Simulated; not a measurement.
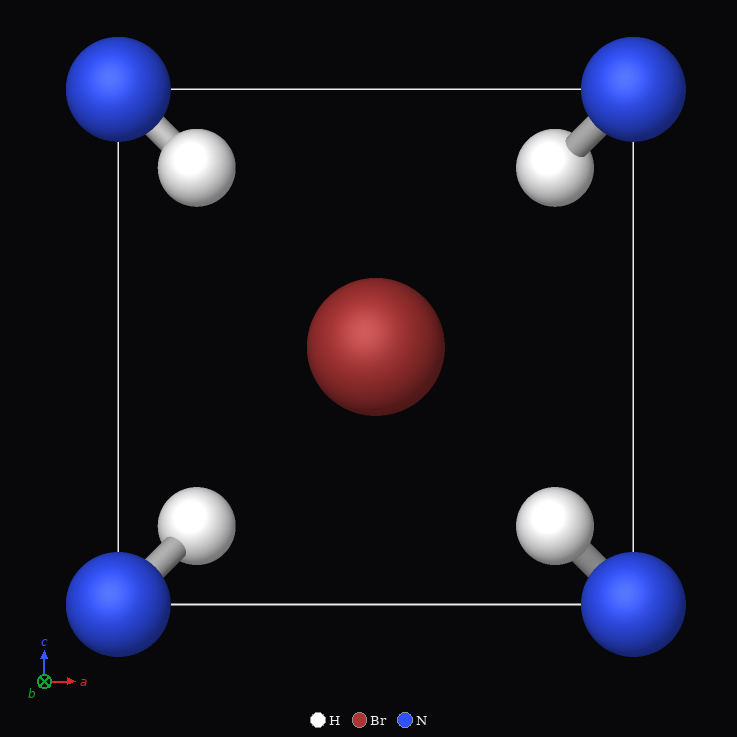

Crystal structure, ball-and-stick style, seen along the b axis. One conventional unit cell is framed, with atoms on its boundary repeated.

The box has a = 3.970 Å, b = 3.970 Å, c = 3.970 Å, α = 90.00°, β = 90.00°, γ = 90.00°.

Connected in the drawing: H–N up to 1.32 Å (cut-off distances).

The composition is H4BrN.

Which atoms are bonded to H?

Each H has one N at about 1.0 Å.

What kind of network do the bonds form?

The bonds build separate H4N groups; Br atoms get no bond from the drawing's distance rule.

The cell started as a structure as deposited in the Crystallography Open Database. Earlier steps of the study, as a rule a relaxation of our own, may have changed the cell and positions, so they can lie some per cent off the listed ones. The program was used for an electronic-structure calculation on it.

The run behind this (6 atoms in its input, 2 SCF iterations) took 5.4 s of wall time on one thread of Arm Neoverse V2, with a peak memory of 0.27 GiB. The host was shared, and the program was a development build.
